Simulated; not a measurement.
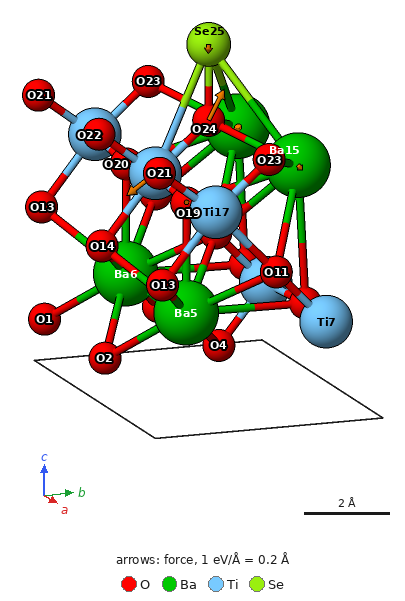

Starting geometry of a slab of composition Ba$_{4}$Ti$_{4}$SeO$_{16}$ (cut from the R3m phase) with the computed forces as orange arrows. A ball-and-stick model of the cell of the calculation, outlined in the plane, without the vacuum (origin shifted), seen slightly off an axis.

Case: Se put at a top O site. The slab is the (1 1 0) face of BaTiO3 with Se on it. 10 atoms are held fixed.

These are results of DFT PBE, scalar-relativistic, plane waves, PAW, not measurements. Settings: plane-wave cutoff 420 eV; k-point mesh 4 × 5 × 1; occupations gaussian; smearing width 0.05 eV; collinear spin; dipole correction; atoms relaxed in a fixed cell; force threshold 0.03 eV/Å; at most 70 steps.

> Is this structure relaxed? If not, where do the atoms go?

It isn't relaxed: the largest force vector, on a Ti atom, is 4.46 eV/Å. The final displacements follow the starting forces only in part (cosine between the two patterns 0.35). Over 18 accepted moves (21 points after the start) the energy falls by 4.182 eV per cell of the calculation. The largest force component left free by the constraints goes from 3.8 to 0.029 eV/Å. The line search rejected the trial steps at points 11, 14, 18 of the run, counted from 0. The largest move is that of the Se atom, 1.33 Å at 75° to the normal (−c side). By element the largest moves are Se 1.33 Å, O 0.53 Å, Ti 0.33 Å, Ba 0.26 Å. The cell doesn't change. Among the contacts that change: O–Se 3.394 → 1.714 Å, Ba–Se 3.618 → 4.370 Å, Ba–Se 3.631 → 4.301 Å, O–Ti 1.789 → 2.406 Å. New near contacts form, among them: O–Se (3.39 → 1.71 Å). Bond angles that change, for instance: Ti–O–Se 130.9° → 93.2°, Ba–O–Se 106.5° → 135.0°, Ba–O–Se 106.4° → 133.9°. The run took 72 min on 4 threads of Arm Neoverse V2 (shared host), peak memory 4.6 GiB.

Limits of the set-up: the periodic images lie only 5.8 Å apart, so the values are limited by the cell's size.
